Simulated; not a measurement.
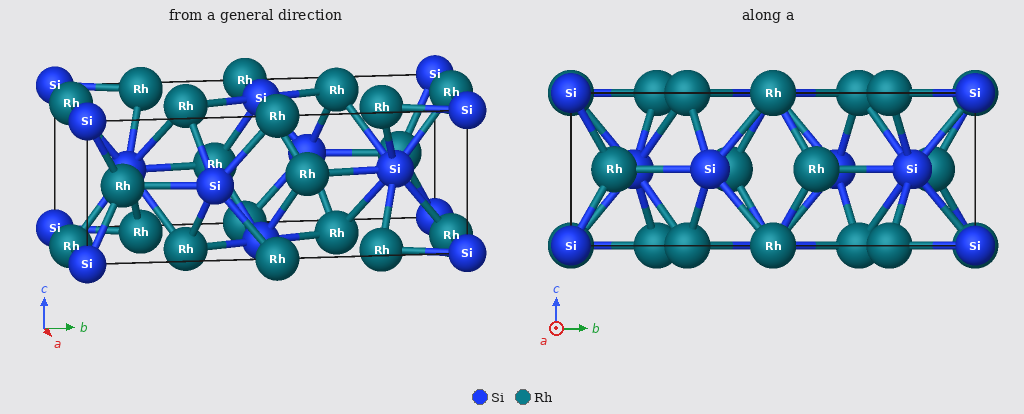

View from a general direction and along the a axis, drawn as a ball-and-stick model. Lines trace the edges of the conventional unit cell.

Connected in the drawing: Rh–Si up to 2.97 Å (cut-off distances).

**What composition does the cell have?**

Si₃Rh₅. The cell holds 6 Si, 10 Rh, counting shared atoms by their share.

**To which lattice type does it belong?**

Primitive orthorhombic.

**What space-group symmetry does the structure have?**

Pbam (No. 55), with Si on 4h, Si on 2a, Rh on 4h, Rh on 4g and Rh on 2c.

The initial geometry was a structure listed in the Materials Project. The geometry comes from a coarse first relaxation with DFT PBE, scalar-relativistic, plane waves, PAW.

Run time: the PBE cell relaxation behind this (16 atoms in its input) took 46 s of wall time on 4 threads of Intel Xeon Platinum 8488C (Sapphire Rapids), with a peak memory of 1 GiB. The host was shared with other jobs. The program was a development build.
